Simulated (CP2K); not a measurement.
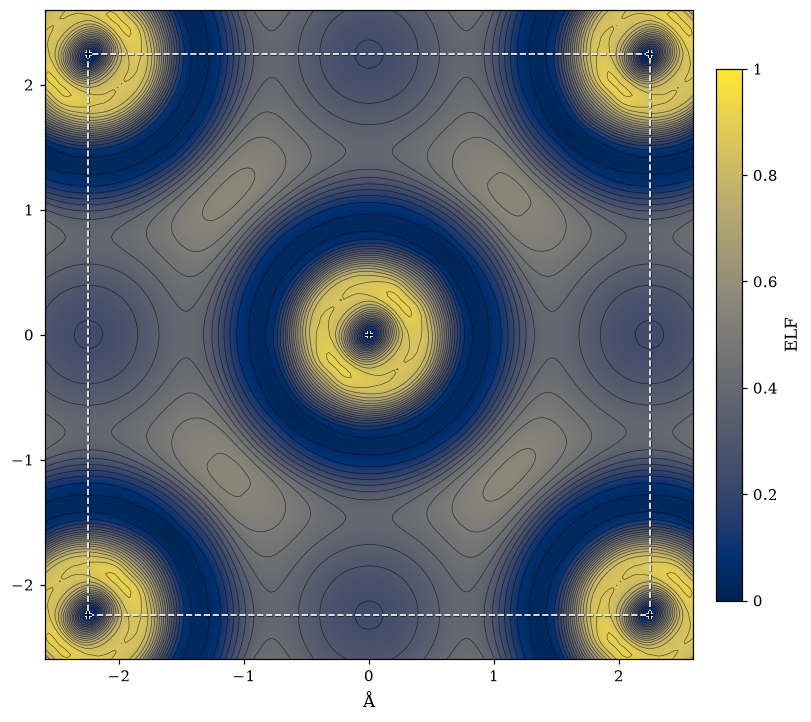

The ELF on a plane through atoms (crosses mark nuclei in the plane).

Method: Kohn-Sham DFT of a periodic cell, RPBE, GTH-PBE with UZH-TZVP basis in CP2K 2026.2.

Candidates:
A. Mg, a = 4.49 Å, b = 4.49 Å, c = 4.49 Å, α = 90.00°, β = 90.00°, γ = 90.00°. Space group Fm-3m; a cell that goes back to a database of computed crystals (as listed there, or changed since), not necessarily the ambient phase; computed pressure about 3 GPa in this cell.
B. Ga, a = 2.77 Å, b = 2.77 Å, c = 4.62 Å, α = 90.00°, β = 90.00°, γ = 90.00°. Space group I4/mmm; a cell that goes back to a database of computed crystals (as listed there, or changed since), not necessarily the ambient phase; computed pressure about 6 GPa in this cell.
C. Zn, a = 3.14 Å, b = 3.14 Å, c = 3.14 Å, α = 90.00°, β = 90.00°, γ = 90.00°. Space group Im-3m; a cell that goes back to a database of computed crystals (as listed there, or changed since), not necessarily the ambient phase.

Q: Which candidate gave the map?

A: Candidate A: Mg on the (100) plane of the conventional cell, which holds Mg. Mg–Mg (3.17 Å): the ELF reaches about 0.55 near the midpoint.

Time and hardware: 3 timed runs behind this (RPBE single point) took 31 s to 2.7 min of wall time each, on one thread of Arm Neoverse V2 or Intel Xeon Platinum 8488C (Sapphire Rapids). Launch command of the longest: `OMP_NUM_THREADS=1 cp2k.psmp -i zn_scf.inp -o zn_scf.out`. The hosts were shared with other jobs.
